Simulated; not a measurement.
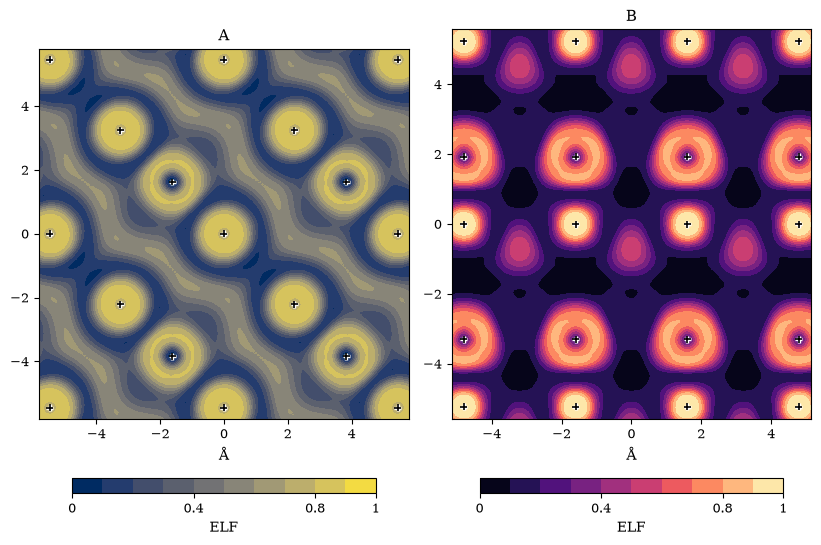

The ELF of 2 systems, each on a plane through atoms (crosses mark nuclei in the plane).

These are results of DFT PBEsol, scalar-relativistic, plane waves, PAW, not measurements.

System 1: CoO, the (100) plane of the cell of the magnetic structure. Space group P6₃mc; a cell that goes back to a database of computed crystals (as listed there, or changed since), not necessarily the ambient phase; computed pressure about −10 GPa in this cell; spin-polarised.

System 2: Hf2N, the (001) plane of the conventional cell. Space group P4₂/mnm; a structure from a database of computed crystals, not necessarily the ambient phase; changed on purpose from its base cell (biaxial strain in the a-b plane, c and atoms relaxed: +3.0 %); computed pressure about −8 GPa in this cell.

```
Hf N
1.0
     5.45441    0.00000    0.00000
     0.00000    5.45441    0.00000
     0.00000    0.00000    3.18138
Hf N
4 2
Direct
  0.29739 0.29739 0.00000
  0.70261 0.70261 0.00000
  0.79739 0.20261 0.50000
  0.20261 0.79739 0.50000
  0.00000 0.00000 0.00000
  0.50000 0.50000 0.50000
```

### Match each panel to its system.

Panel A is system 2, Hf2N: the plane holds Hf and N. Hf–Hf (3.13 Å): the ELF is about 0.10 at the midpoint (no localised pair shows between them). Panel B is system 1, CoO: the plane holds Co and O. Co–O (1.92 Å): the ELF peaks at about 0.85 in the valence shell of O, 0.6 Å from its nucleus, and is about 0.20 at the midpoint (no localised pair shows between them).

Wall times: PBEsol cell relaxation (6 atoms), 2.8 min on one thread of Intel Xeon 6975P-C (Granite Rapids); PBEsol single point (4 atoms), 3.3 min on one thread of Intel Xeon Platinum 8259CL (Skylake/Cascade Lake). Launch command: `dft run input.yaml --threads 1 --pin off --max-ram 2560MiB --backend cpu --events-out ev --progress --plain --runs-dir out`. The times give a sense of scale, and aren't a controlled comparison. The hosts were shared, and the program was a development build.
